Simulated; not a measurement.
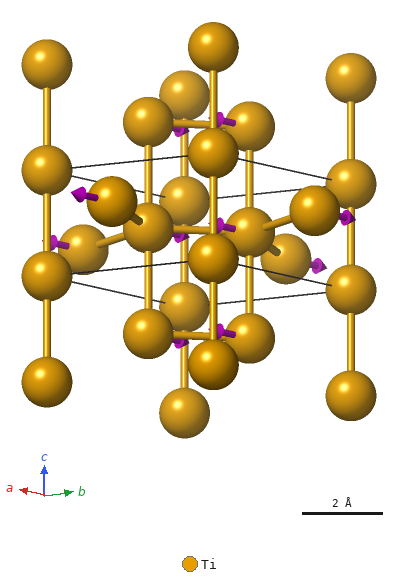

One vibrational mode of crystalline Ti relaxed at 11 GPa at the zone centre. The purple arrows are the displacements of the atoms (eigenvector over the root of the mass), of arbitrary overall length and sign. Style: ball-and-stick. Shown: the cell of the calculation, from a free direction.

Theory: DFT PBE, scalar-relativistic, plane waves, PAW. (plane-wave cutoff 420 eV; k-point mesh 12 × 12 × 14; occupations fermi dirac; smearing width 0.15 eV; target pressure 11 GPa; no spin polarisation)

The frequencies depend somewhat on the k-mesh and the smearing.

### Give the symmetry, activity and frequency of this mode.

This is the E₂g mode (doubly degenerate; one member of the set is drawn) at 6.42 THz, optical level 3 of 4, counted from below, Raman-active by symmetry. The Ti (1a) atoms stay at rest; atoms of one kind move against one another, with no net shift of their sublattice.

The PBE phonon run behind this needed 99 s on one thread of Intel Xeon 6975P-C (Granite Rapids), with a peak memory of 1.6 GiB. The host was shared with other jobs. The program was a development build.
